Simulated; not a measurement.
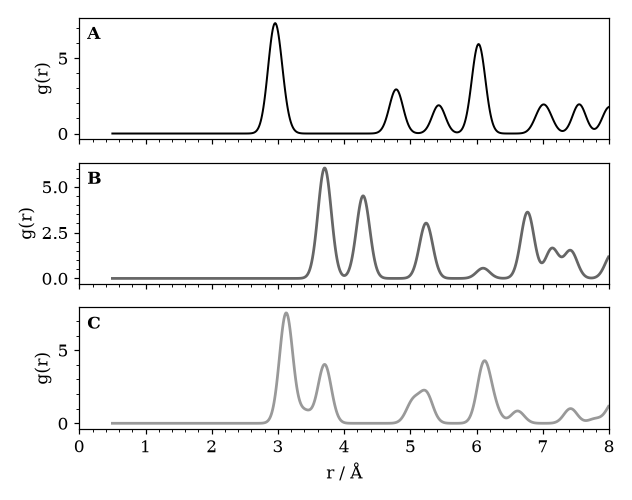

Element-resolved g(r), computed from the atomic positions of Hf3Te2, each distance broadened by a Gaussian of σ = 0.10 Å. Basis of the simulation: coordinates from a relaxation with the program, DFT PBE, scalar-relativistic, plane waves, PAW.

Space group I4/mmm (No. 139). a = 3.709 Å, b = 3.709 Å, c = 18.986 Å, α = 90.00°, β = 90.00°, γ = 90.00°
| atom | site | symmetry | x | y | z |
| --- | --- | --- | --- | --- | --- |
| Hf | 4e | 4mm | 0.5000 | 0.5000 | 0.4101 |
| Hf | 2b | 4/mmm | 0.5000 | 0.5000 | 0.0000 |
| Te | 4e | 4mm | 0.0000 | 0.0000 | 0.3394 |

> Assign each lettered curve to its atom pair.

panel A is Hf–Te (first distance 2.95 Å); panel B is Te–Te (first distance 3.71 Å); panel C is Hf–Hf (first distance 3.13 Å).

> Give the first two coordination shells of each pair (distances closer than 0.12 Å counted as one shell; neighbours averaged over all atoms of the first element).

```tsv
pair	first shell (Å)	neighbours in it	second shell (Å)	neighbours in the second
Hf–Te	2.95–3.05	3.33 Te per Hf	4.74–4.80	3.33
Te–Te	3.71	4 Te per Te	4.29	4
Hf–Hf	3.13	5.33 Hf per Hf	3.41	0.67
```

The PBE cell relaxation behind this (5 atoms in its input) took 16 min on one thread of Arm Neoverse V1, with a peak memory of 1.4 GiB. Launch command: `dft run input.yaml --threads 1 --pin off --max-ram 2560MiB --backend cpu --events-out ev --progress --plain --runs-dir out`. The host was shared, so the time is rough. The program was a development build.
